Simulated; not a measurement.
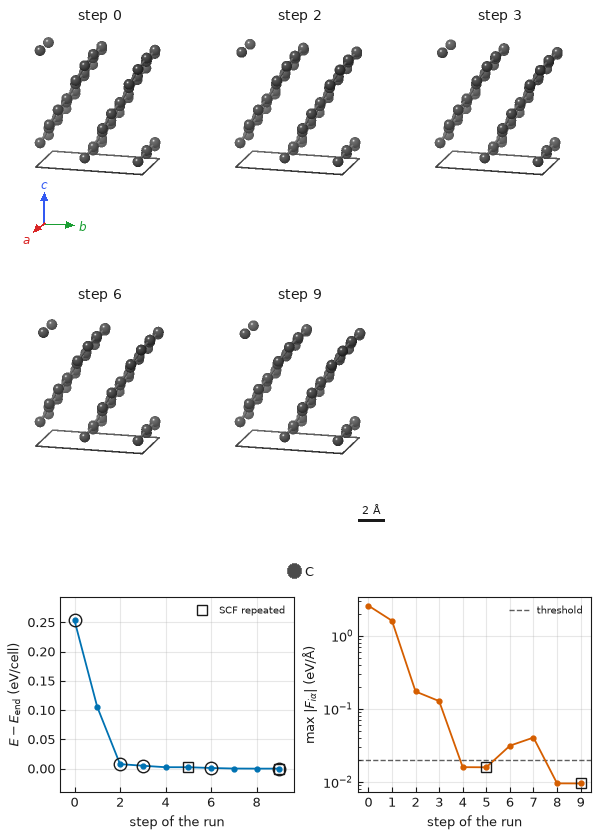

Frames of a constrained relaxation of a slab of composition C (cut from the Fmmm phase), marked on the history of the run. The picture is a ball-and-stick view of the 2 × 1 repeat of the cell, outlined in the plane, without the vacuum (origin shifted), seen slightly off an axis.

Case: lower part held, upper part relaxed from the bulk's places. The slab is the (0 1 1) face of C. 8 atoms are held fixed.

Computed with an electronic-structure code, DFT PBEsol, scalar-relativistic, plane waves, PAW. Settings: plane-wave cutoff 420 eV; k-point mesh 11 × 3 × 1; occupations gaussian; smearing width 0.05 eV; no spin polarisation; dipole correction; atoms relaxed in a fixed cell; force threshold 0.02 eV/Å; at most 90 steps.

**Describe the path.**

The largest moves, 0.50 Å, are those of C atoms. The cell stays as it was. Among the contacts that change: C–C 1.420 → 1.468 Å, C–C 1.419 → 1.375 Å, C–C 1.420 → 1.427 Å. Among the angles between lasting bonds that change: C–C–C 120.0° → 126.7°, C–C–C 120.0° → 116.6°. After 7 accepted moves (9 points after the start) the energy has fallen by 0.253 eV per cell of the calculation. The largest force component left free by the constraints goes from 2.6 to 0.0096 eV/Å. 2 steps only repeated the SCF at the same geometry. The forces were under the threshold at step 4 (counted from 0), but the run went on from there. Cost: 3.8 min on 2 threads of Intel(R) Xeon(R) Platinum 8488C (Sapphire Rapids), with other jobs on the host, peak memory 0.84 GiB. From step 0 to 2: C atoms move most (0.18 Å), energy −0.245 eV per cell of the calculation. From step 2 to 3: C atoms move most (0.07 Å), energy −2.8 meV per cell of the calculation. From step 3 to 6: C atoms move most (0.10 Å), energy −3.9 meV per cell of the calculation. From step 6 to 9: C atoms move most (0.15 Å), energy −1.1 meV per cell of the calculation.

```
step  E − E(0), meV/atom  largest force component, eV/Å                         note
   0                0.00                         2.5971                             
   1               -7.39                         1.6140                             
   2              -12.27                         0.1738                             
   3              -12.41                         0.1283                             
   4              -12.54                         0.0160                             
   5              -12.54                         0.0160  same geometry, SCF repeated
   6              -12.61                         0.0315                             
   7              -12.65                         0.0407                             
   8              -12.66                         0.0096                             
   9              -12.66                         0.0096  same geometry, SCF repeated
```
